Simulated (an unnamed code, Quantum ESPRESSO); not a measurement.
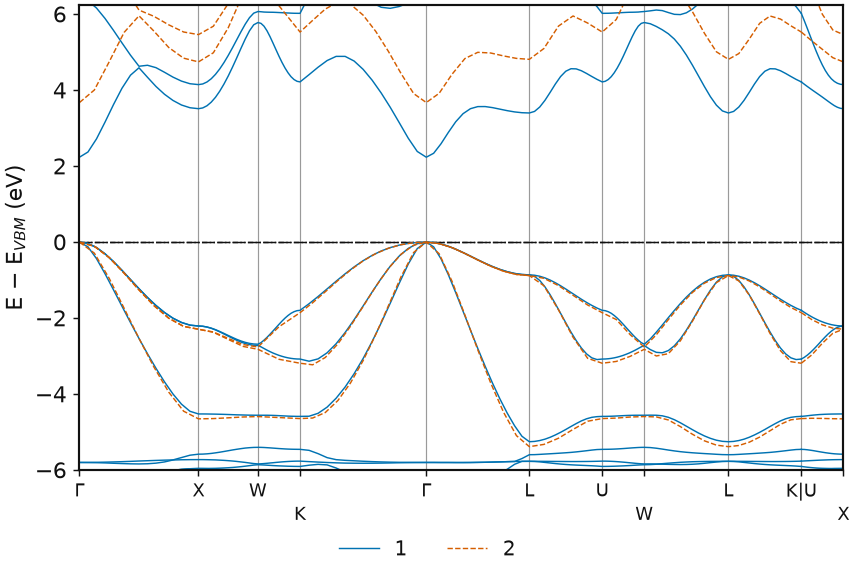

Band structures of zincblende ZnS, space group F-43m, 2 atoms in the primitive cell (cubic a = 5.404 Å), by two methods on the same cell. Each is counted from its own valence-band top.

### Which curve is which? The methods: TASK (Quantum ESPRESSO), revPBE (unnamed code).

1 is revPBE (unnamed code); 2 is TASK (Quantum ESPRESSO). revPBE (unnamed code) gives a gap of 2.23 eV along the path and TASK (Quantum ESPRESSO) gives a gap of 3.67 eV along the path.

Settings. revPBE (unnamed code): unnamed-code PAW, no spin polarisation, no spin-orbit coupling, 9×9×9 k mesh, 420 eV cutoff, Fermi-Dirac smearing of 0.05 eV (unnamed code). TASK (Quantum ESPRESSO): SG15 PBE 1.2, no spin polarisation, no spin-orbit coupling, 9×9×9 k mesh, 952 eV cutoff, Fermi-Dirac smearing of 0.05 eV (Quantum ESPRESSO 7.5).

The two runs differ in program as well. revPBE (unnamed code): the PAW data sets were made with another functional. LDA, GGA and most meta-GGA functionals understate gaps. TASK (Quantum ESPRESSO): the potentials were made for another functional.

Wall time with 2 atoms in the input: revPBE band structure in the unnamed code, 3.4 s on 2 threads of Arm Neoverse V1. Time covers all that its run computed. The hosts were shared, so times are rough. The unnamed code was a development build.
